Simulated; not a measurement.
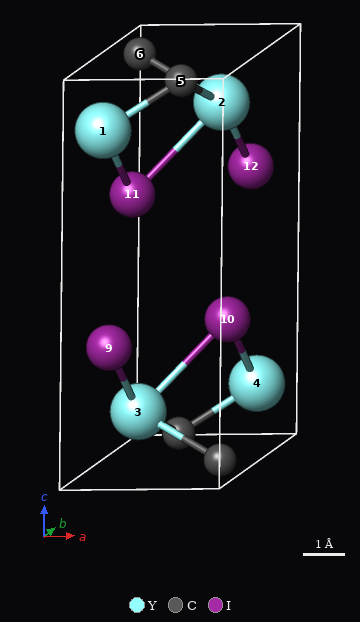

Figure 1. The structure as given in the input (ball-and-stick view of the reduced cell, seen slightly off an axis; atoms are numbered from 1 in the order of the input).

## Run report: YCI, single-point calculation

The run: single-point calculation of YCI (C2/m, 12 atoms in the cell). Method and program: DFT PBE+D3(BJ), scalar-relativistic, plane waves, PAW, no spin polarisation.

The structure derives from an entry of the Crystallography Open Database. It belongs to a series of runs on one base structure; here: the host in the larger cell, on the changed cell's mesh. Figures and captions count atoms from 1; the log counts them from 0 in places.

Input file:
```yaml
crystal:
  lattice:
    - [7.204792615, -3.8598125981, -0.0491447546]
    - [3.6023963075, 1.929906299, -0.0245723773]
    - [-0.6143708477, 0.0, 10.364145338]
  atoms:
    - { symbol: "Y", position: [0.0720924729, 0.1441849457, 0.1332391577] }
    - { symbol: "Y", position: [0.5720924729, 0.1441849457, 0.1332391577] }
    - { symbol: "Y", position: [0.4279075271, 0.8558150543, 0.8667608423] }
    - { symbol: "Y", position: [0.9279075271, 0.8558150543, 0.8667608423] }
    - { symbol: C, position: [0.2116204023, 0.4232408045, 0.0318704381] }
    - { symbol: C, position: [0.7116204023, 0.4232408045, 0.0318704381] }
    - { symbol: C, position: [0.2883795977, 0.5767591955, 0.9681295619] }
    - { symbol: C, position: [0.7883795977, 0.5767591955, 0.9681295619] }
    - { symbol: I, position: [0.0866844205, 0.1733688409, 0.6648910173] }
    - { symbol: I, position: [0.5866844205, 0.1733688409, 0.6648910173] }
    - { symbol: I, position: [0.4133155795, 0.8266311591, 0.3351089827] }
    - { symbol: I, position: [0.9133155795, 0.8266311591, 0.3351089827] }
basis:
  ecutwfc: 420
kpoints:
  mp_grid: { grid: [6, 10, 4] }
hamiltonian:
  xc: pbe
  dispersion: d3bj
scf:
  occupations: { method: gaussian, width: 0.1 }
output:
  forces: true
  stress: true
  eigenvalues: true
```

Machine: 2 threads of Intel Xeon (Granite Rapids), 16 GiB of memory available, shared host.

Launched with:
```bash
dft run input.yaml --threads 2 --pin off --max-ram 5120MiB --backend cpu --events-out ev --progress --plain --runs-dir out
```

Log:
```
Engine: dft, x86_64-unknown-linux-gnu
Pseudopotentials: kind: paw
Pseudopotential: Y, paw, valence charge 11, recommended cutoff 420 eV (normal), Y.paw
Pseudopotential: C, paw, valence charge 4, recommended cutoff 420 eV (normal), C.paw
Pseudopotential: I, paw, valence charge 17, recommended cutoff 420 eV (normal), I.paw
Functional definition: PBE
  parameter kappa = 0.804
  parameter beta = 0.06672455060314922
  exchange = pbe_x(kappa = kappa, mu = beta*pi^2/3)
  correlation = pbe_c(beta = beta)
Crystal: 12 atoms, lattice volume = 288.102 Å³
Basis set: ecut = 420 eV, 5639 PW (Γ), exchange–correlation on 120×60×144 points (8 copies of the dense FFT grid, shifted against one another)
Bands: 77, of which v1, the nominal top of the filled ones, is band 64 counted from 1 (63 counted from 0)
Symmetry: 4 space group operations
Space group: C2/m (ITA 12), of the structure as read, at distance tolerance 6.6e-5 Å
k-points: 124 of 240
Non-local potential: Y, projectors of the file, l = 0: 3, l = 1: 2, l = 2: 2, l = 3: 1
Non-local potential: C, projectors of the file, l = 0: 2, l = 1: 2, l = 2: 1
Non-local potential: I, projectors of the file, l = 0: 2, l = 1: 2, l = 2: 2, l = 3: 2
PAW form: soft (Blöchl's): semilocal exchange-correlation on the pseudo side does not see the compensation charge
PAW one-centre angular grid: Y, 590 points (default); XC on 64 Gauss nodes
PAW one-centre angular grid: C, 110 points (default); XC on 64 Gauss nodes
PAW one-centre angular grid: I, 590 points (default); XC on 64 Gauss nodes
Initial density: superposition of atomic densities (neutral atoms: chi_scale 0, normalization atom), corrected by the library's trained network
Initial wavefunctions: pseudopotential atomic-orbital guess
Functional: x = pbe(κ = 0.804, μ = 0.2195149727645171), c = pbe(β = 0.06672455060314922)
SCF iter   1: F=—  HF=-46464.122367 eV  |F-HF|=—  |Δ(HF+E_count)|=         —  Δρ=1.65e-3  dr2=5.29e-3  ethr=1.77e-3  ⟨swp⟩=7.2  Hψ=41172  notcnv=0  defer=9
preconditioner: auto → LDOS  [metal: Δε(μ)=0.010 eV  Ē_g=8.582 eV  σ=0.100 eV  W_gap=0.06  n_scr=66 (ndim 8)  ℏωp=16.4 eV  f_vac=0.038  D(μ)=3.43/eV (n_scr^D=10)  β→1.0]
SCF iter   2: F=—  HF=-46464.129803 eV  |F-HF|=—  |Δ(HF+E_count)|=   7.44e-3  Δρ=6.99e-4  dr2=2.95e-3  ethr=4.14e-6  ⟨swp⟩=2.6  Hψ=19114  notcnv=0  defer=28
SCF iter   3: F=—  HF=-46464.129140 eV  |F-HF|=—  |Δ(HF+E_count)|=   6.63e-4  Δρ=2.92e-4  dr2=7.84e-4  ethr=2.30e-6  ⟨swp⟩=2.0  Hψ=16642  notcnv=0  defer=28
SCF iter   4: F=—  HF=-46464.129052 eV  |F-HF|=—  |Δ(HF+E_count)|=   8.84e-5  Δρ=1.44e-4  dr2=7.12e-5  ethr=6.12e-7  ⟨swp⟩=2.0  Hψ=16615  notcnv=0  defer=28
SCF iter   5: F=—  HF=-46464.129130 eV  |F-HF|=—  |Δ(HF+E_count)|=   7.77e-5  Δρ=4.21e-5  dr2=5.54e-6  ethr=5.56e-8  ⟨swp⟩=2.0  Hψ=16487  notcnv=0  defer=28
SCF iter   6: F=—  HF=-46464.129129 eV  |F-HF|=—  |Δ(HF+E_count)|=   5.31e-7  Δρ=1.12e-5  dr2=4.37e-7  ethr=4.33e-9  ⟨swp⟩=2.0  Hψ=16647  notcnv=0  defer=28
SCF iter   7: F=-46464.129129 eV  HF=-46464.129129 eV  |F-HF|=5.72e-9  |Δ(HF+E_count)|=   3.79e-8  Δρ=2.48e-6  dr2=1.78e-8  ethr=7.81e-11  ⟨swp⟩=13.0  Hψ=44468  notcnv=0
SCF 1 converged in 7 iterations: F = -46464.129129 eV  dr2 = 1.78e-8
  greatest PAW one-centre occupation: 0.999 electrons in one spin orbital (limit 2), on the I atom at site 11 (counted from 0), in its partial waves of l = 2
SCF converged after 7 iterations
Free energy (F): -46464.129129 eV
Harris-Foulkes:  -46464.129129 eV  (|F-HF|=5.72e-9)
Internal energy: -46464.111885 eV  (E = F + TS)
E sigma→0 (E₀):  -46464.120507 eV
Entropy (-TS):   -0.017244 eV (-1.437 meV/atom)
Fermi energy:    9.425054 eV
--- Per-component energies (eV) ---
  E_band       = -1831.565266
  E_kinetic    = 2335.595850
  E_local      = -10485.024984  (includes V_loc(G=0)·N_el)
  E_nonlocal   = -53.233274
  E_hartree    = 4916.397063
  E_xc         = -1403.101083
  E_vxc        = -1555.955014  (∫ρ·V_xc dr)
  E_paw        = -30963.036464  (= ΣΔE_a)
  E_vpaw       = -1905.739170  (= ΣTr[D̂ρ^β])
  E_aug_tail   = -0.000004  (compensation charges beyond the density's cutoff)
  E_ewald      = -10808.128909
  E_disp       = -3.580080  (pairwise vdW)
  E_smearing   = -0.017244  (= −TS)
  E_closure    = 0.000000  (closes the sum)
  Σ components = -46464.129129   (vs F -46464.129129, Δ=0.00e0)
--- Forces (eV/Å), atoms counted from 1 ---
  atom   1  Y      0.00370288    -0.00338348     0.00397050
  atom   2  Y      0.00370288    -0.00338348     0.00397050
  atom   3  Y     -0.00370288     0.00338348    -0.00397050
  atom   4  Y     -0.00370288     0.00338348    -0.00397050
  atom   5  C     -0.02276254     0.00682241     0.00807086
  atom   6  C     -0.02276254     0.00682241     0.00807086
  atom   7  C      0.02276254    -0.00682241    -0.00807086
  atom   8  C      0.02276254    -0.00682241    -0.00807086
  atom   9  I     -0.00069164    -0.00130885     0.00017911
  atom  10  I     -0.00069164    -0.00130885     0.00017911
  atom  11  I      0.00069164     0.00130885    -0.00017911
  atom  12  I      0.00069164     0.00130885    -0.00017911
  max |Σ_I F_I| component: 1.04e-17 eV/Å
--- Stress (GPa, compression-positive) ---
        0.030705       0.058924       0.000486
        0.058924      -0.021766      -0.003495
        0.000487      -0.003495       0.029875
  P = ⅓ Tr σ = 0.0129 GPa (0.129 kbar)
--- Band table (eV; the first three rows and the last of 124) ---
  k-point 0: bands = ["-36.0702", "-36.0700", "-36.0697", "-36.0693", "-36.0678", "-36.0677", "-36.0670", "-36.0669", "-36.0631", "-36.0628", "-36.0627", "-36.0627", "-36.0448", "-36.0447", "-36.0430", "-36.0429", "-36.0421", "-36.0419", "-36.0419", "-36.0419", "-33.2904", "-33.2682", "-33.2497", "-33.2415", "-13.6414", "-13.6034", "-13.5640", "-13.4243", "-13.2672", "-13.2572", "-13.2519", "-13.2420", "-13.2380", "-13.2355", "-13.2185", "-13.1563", "-5.5655", "-5.3155", "-4.2055", "-4.0229", "-3.6200", "-3.5203", "2.4540", "2.6415", "4.0556", "4.2586", "4.3072", "4.4387", "4.6821", "4.7711", "5.0981", "5.5882", "5.8183", "6.1183", "6.1353", "6.5771", "6.7891", "6.8792", "7.2913", "7.5238", "7.5378", "7.5618", "7.9130", "8.9468", "9.4422", "10.2334", "11.3224", "11.3231", "11.5677", "12.0916", "12.3202", "12.3526", "12.4221", "12.6821", "12.6904", "12.8216", "12.8301"]
  k-point 1: bands = ["-36.0702", "-36.0700", "-36.0697", "-36.0693", "-36.0678", "-36.0677", "-36.0670", "-36.0669", "-36.0631", "-36.0628", "-36.0627", "-36.0627", "-36.0448", "-36.0447", "-36.0430", "-36.0429", "-36.0421", "-36.0419", "-36.0419", "-36.0419", "-33.2904", "-33.2682", "-33.2497", "-33.2415", "-13.6414", "-13.6034", "-13.5641", "-13.4243", "-13.2672", "-13.2572", "-13.2520", "-13.2420", "-13.2379", "-13.2354", "-13.2185", "-13.1563", "-5.5626", "-5.3156", "-4.2407", "-3.9894", "-3.6143", "-3.5259", "2.4477", "2.6087", "4.1044", "4.2180", "4.3262", "4.5224", "4.6823", "4.7705", "5.1335", "5.6319", "5.7082", "6.0133", "6.2439", "6.5703", "6.7136", "6.8017", "7.3376", "7.5009", "7.5913", "7.5983", "7.8690", "8.9524", "9.4838", "10.2527", "11.2200", "11.3503", "11.5185", "12.1889", "12.2989", "12.3271", "12.4177", "12.6507", "12.7009", "12.8323", "12.9424"]
  k-point 2: bands = ["-36.0702", "-36.0700", "-36.0697", "-36.0693", "-36.0678", "-36.0677", "-36.0670", "-36.0669", "-36.0631", "-36.0628", "-36.0627", "-36.0627", "-36.0448", "-36.0447", "-36.0430", "-36.0429", "-36.0421", "-36.0419", "-36.0419", "-36.0419", "-33.2904", "-33.2682", "-33.2497", "-33.2415", "-13.6413", "-13.6034", "-13.5641", "-13.4243", "-13.2672", "-13.2572", "-13.2520", "-13.2420", "-13.2379", "-13.2354", "-13.2185", "-13.1563", "-5.5596", "-5.3158", "-4.2685", "-3.9634", "-3.6076", "-3.5324", "2.4414", "2.5780", "4.1425", "4.1936", "4.3552", "4.5887", "4.6827", "4.7700", "5.2097", "5.5482", "5.6897", "5.9859", "6.2895", "6.5523", "6.5630", "6.8136", "7.3604", "7.4851", "7.6421", "7.6526", "7.8074", "8.9580", "9.5226", "10.2705", "11.1356", "11.3808", "11.4570", "12.2465", "12.2947", "12.2975", "12.4155", "12.6704", "12.7080", "12.9463", "12.9906"]
  k-point 123: bands = ["-36.0700", "-36.0700", "-36.0696", "-36.0696", "-36.0674", "-36.0674", "-36.0672", "-36.0672", "-36.0629", "-36.0629", "-36.0627", "-36.0627", "-36.0438", "-36.0438", "-36.0438", "-36.0438", "-36.0417", "-36.0417", "-36.0416", "-36.0416", "-33.2682", "-33.2682", "-33.2468", "-33.2468", "-13.6103", "-13.6103", "-13.4744", "-13.4744", "-13.3762", "-13.3762", "-13.3141", "-13.3141", "-13.2626", "-13.2626", "-13.2038", "-13.2038", "-5.3112", "-5.3112", "-3.6941", "-3.6941", "-3.5997", "-3.5997", "2.4162", "2.4162", "4.3562", "4.3562", "4.4559", "4.4559", "5.0793", "5.0793", "5.2483", "5.2483", "5.7603", "5.7603", "5.9728", "5.9728", "6.1034", "6.1034", "6.2655", "6.2655", "6.3973", "6.3973", "8.9663", "8.9663", "10.4604", "10.4604", "11.4401", "11.4401", "12.3064", "12.3064", "12.4797", "12.4797", "13.0207", "13.0207", "13.3627", "13.3627", "13.4343"]
```

Key numbers:

- outcome: converged
- space group (tolerance 0.01 Å): C2/m (12)
- electrons treated: 128
- free energy: −46464.1291 eV
- Fermi energy: 9.425 eV
- gap on the k-point mesh: none (metallic)
- pressure: 0.01 GPa
- largest force (length of the vector): 0.025 eV/Å
- wall time: 39 s (CPU time 77 s)
- peak memory: 1.9 GiB
